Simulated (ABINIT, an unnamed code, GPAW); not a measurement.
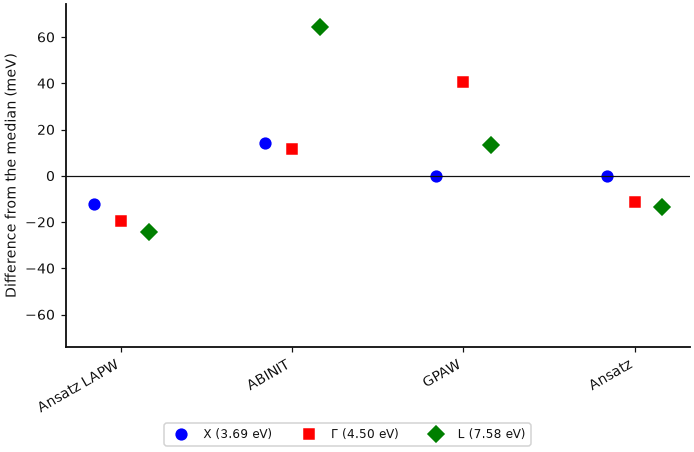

Lowest conduction level at each named k point, counted from the valence-band top at Γ, for zincblende AlN, space group F-43m (No. 216), 2 atoms in the primitive cell; cubic a = 4.368 Å. Four runs by three programs used BLYP (no spin polarisation, no spin-orbit coupling) on the same cell and 10×10×10 k mesh. The plot shows each result less the median of the plane-wave and all-electron runs, which the legend gives. The cell is at 8 GPa in the unnamed code.

Question: How well do the programs agree?

Answer: The plane-wave and all-electron programs (unnamed code, ABINIT, unnamed-code LAPW and GPAW) agree within 89 meV at these points.

| program | kind | valence electrons | X (eV) | Γ (eV) | L (eV) |
| --- | --- | --- | --- | --- | --- |
| unnamed-code LAPW | all-electron | – | 3.676 | 4.480 | 7.552 |
| ABINIT | plane waves | 8 | 3.702 | 4.511 | 7.641 |
| GPAW | plane waves | 8 | 3.688 | 4.540 | 7.590 |
| unnamed code | plane waves | 8 | 3.688 | 4.488 | 7.563 |

Settings. all-electron LAPW, tetrahedron occupations (unnamed code). PseudoDojo NC SR PBE v0.4.1 standard, 1143 eV cutoff, Fermi-Dirac smearing of 0.05 eV (ABINIT 10.8.3 (patched build)). PAW data sets generated in the run's folder for this functional, 800 eV cutoff, Fermi-Dirac smearing of 0.05 eV (GPAW). Unnamed-code PAW, 420 eV cutoff, Fermi-Dirac smearing of 0.05 eV (unnamed code).

LDA, GGA and most meta-GGA functionals understate gaps. The usual form of AlN is wurtzite. The unnamed code: the PAW data sets were made with another functional. ABINIT: the potentials were made for another functional.

Wall times with 2 atoms in the input: BLYP band structure in the unnamed code, 8.3 s on 2 threads; BLYP single point in the unnamed code, 8.7 s on one thread. The hosts were shared, and the unnamed code was a development build.
